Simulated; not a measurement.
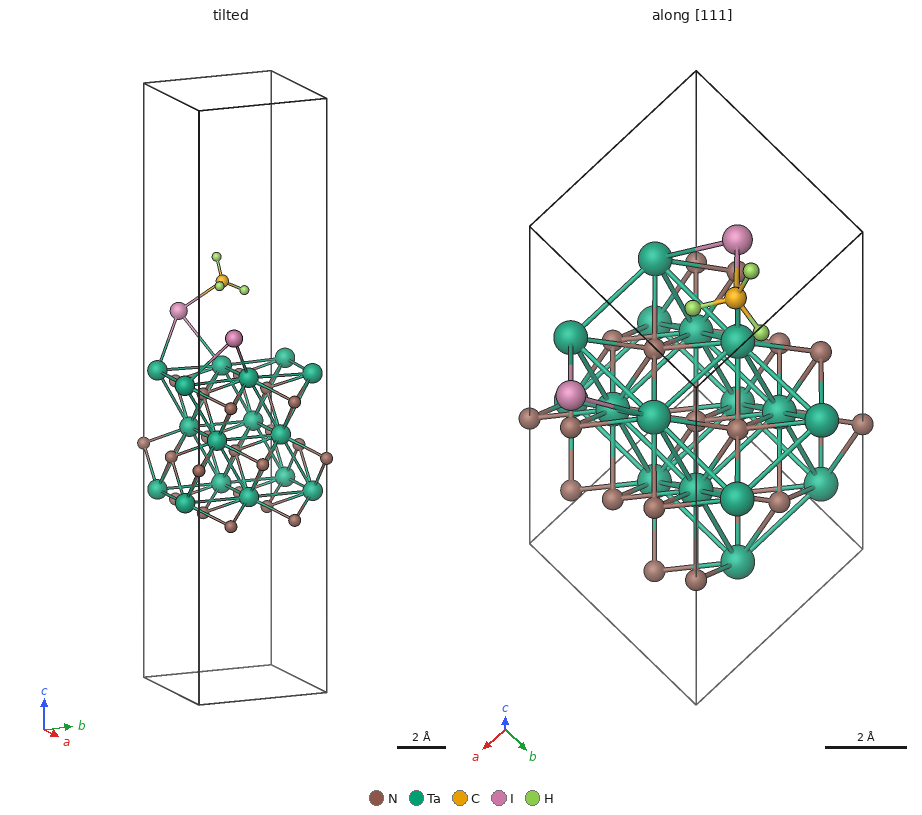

Structure drawing (ball-and-stick), viewed slightly off an axis and along [111]. The outline marks the simulation cell.

Formula: Ta$_{12}$H$_{3}$C IN$_{12}$. Atoms per cell: 29 (12 Ta, 3 H, 1 C, 1 I, 12 N).

Origin of the cell: a structure based on an entry of the Crystallography Open Database, from which, or from its relaxed cell, a slab was cut and an adsorbate added. The atoms were relaxed in a fixed cell with the program, DFT PBE, scalar-relativistic, plane waves, PAW, but for twelve held in place.

Some atoms or directions were held in place while the rest relaxed, and force components of up to 3.3 eV/Å remain.

The PBE relaxation behind this took 7.5 min of wall time on 4 threads of Intel Xeon Platinum 8259CL (Skylake/Cascade Lake). Shared host; development build.
